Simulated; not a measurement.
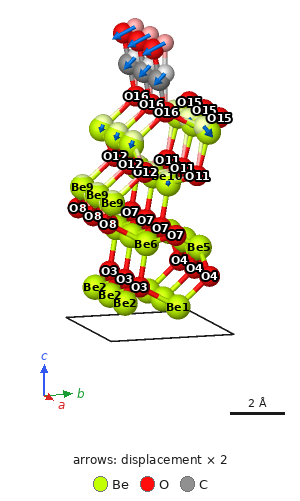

A constrained relaxation of a slab of composition Be₈CO₉ (cut from the P6_3mc phase). The starting structure is drawn faded, the final one solid; blue arrows show the displacements, 2 times their true length.

The picture is a ball-and-stick view of the 3 × 1 repeat of the cell, outlined in the plane, without the vacuum (origin shifted), seen slightly off an axis.

Case: CO put at a top O site. The slab is the (1 0 1) face of BeO with CO on it. 8 atoms are held fixed.

Method: DFT PBEsol, scalar-relativistic, plane waves, PAW. (plane-wave cutoff 420 eV; k-point mesh 10 × 6 × 1; occupations gaussian; smearing width 0.05 eV; no spin polarisation; dipole correction; atoms relaxed in a fixed cell; force threshold 0.03 eV/Å; at most 70 steps)

Question: Atoms of which element are displaced furthest, and by how much?

Answer: Oxygen: up to 0.49 Å, against 0.31 Å for carbon.

Question: What did the optimiser do to the structure, and how much energy did it gain?

Answer: The largest move is that of an O atom, 0.49 Å at 63° to the normal (−c side). By element the largest moves are O 0.49 Å, C 0.31 Å, Be 0.28 Å. The cell stays as it was. Some distances before and after: C–O 1.480 → 1.244 Å, Be–O 1.571 → 1.804 Å, Be–O 1.909 → 1.679 Å, Be–O 1.578 → 1.771 Å. Among the angles between lasting bonds that change: Be–O–C 109.8° → 127.6°, O–Be–O 97.9° → 110.3°, O–Be–O 118.8° → 107.2°. After 7 accepted moves (8 points after the start) the energy has fallen by 1.689 eV per cell of the calculation. Largest force component left free by the constraints: 5.4 eV/Å at the start, 0.009 eV/Å at the end. The line search rejected the trial step at point 2 of the run, counted from 0.

Limits of the set-up: the periodic images lie only 2.7 Å apart, so the values are limited by the cell's size.

Timing: the PBEsol relaxation behind this (18 atoms in its input) took 9.8 min (wall time) on 2 threads of Arm Neoverse V1, with a peak memory of 0.87 GiB. The command was `dft run input.yaml --threads 2 --pin off --max-ram 6144MiB --backend cpu --events-out ev --progress --plain --runs-dir out`. The host was shared, so the time is rough. The program was a development build.
